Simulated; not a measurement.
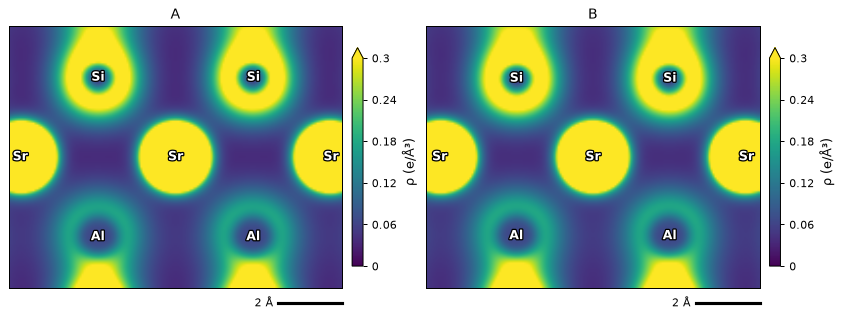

SrAlSi. The valence charge density (pseudo) of two cells that differ in size, on the (110) plane of each (indices in the axes of the calculation cell), at one length scale and on one colour scale; one has 25.4 and the other 26.4 Å³ an atom.

All numbers below come from Kohn-Sham DFT of a periodic cell, PBE, built-in PAW.

The density is the valence pseudo-density of a PAW calculation; it isn't the true density close to the nuclei.

### Which panel shows the smaller cell, and what does the compression change?

Panel B is the smaller cell, by 4 % in volume. From the larger cell to the smaller, the shortest Sr–Si contact goes from 3.49 to 3.45 Å, and the density at its midpoint from 0.09 to 0.1 e/Å³; Sr–Al goes from 3.49 to 3.45 Å; the pressure goes from −2.6 to −0.8 GPa.

Time and hardware: of two timed runs behind this (PBE single point; inputs of 3 atoms), the shorter needed 2 s of wall time and the longer 2.3 s, on 2 threads of Arm Neoverse V2. The hosts were shared, and the program was a development build.
